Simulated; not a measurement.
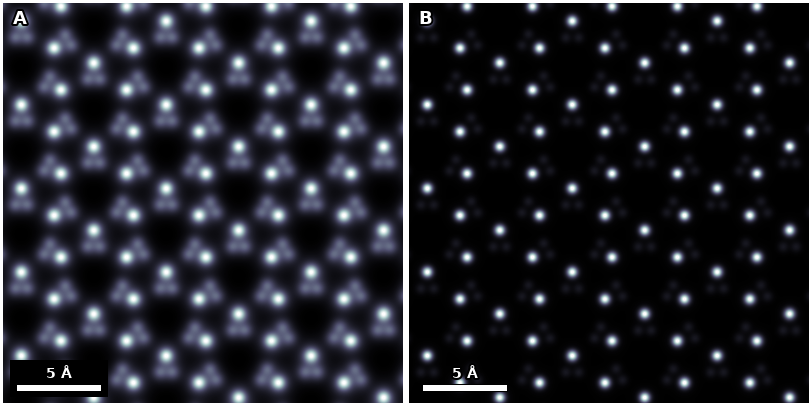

Two simulated images of the same area of GeO2 (P3_221, No. 154) along [001], with a probe of 0.50 Å. One is incoherent Z contrast (Z^1.7 per atom), the other the projected potential of neutral atoms blurred by the probe (iDPC-like, thin sample). Brightness is counted from the darkest point of the image. Atomic positions: the end point of a relaxation with DFT PBEsol, scalar-relativistic, plane waves, PAW.

Q: Which panel is which, and how can one tell?

B is the Z-contrast image and A the potential image. The columns of 1 O per repeat reach about 10 % of the brightest peak (1 Ge) in B but about 44 % in A, mainly since the potential grows much more slowly with atomic number.

Time and hardware: a run of the PBEsol cell relaxation behind this (9 atoms in its input) took 39 s on 2 threads of AMD EPYC 7R13 (Zen 3), with a peak memory of 0.5 GiB. The host was shared, and the program was a development build.
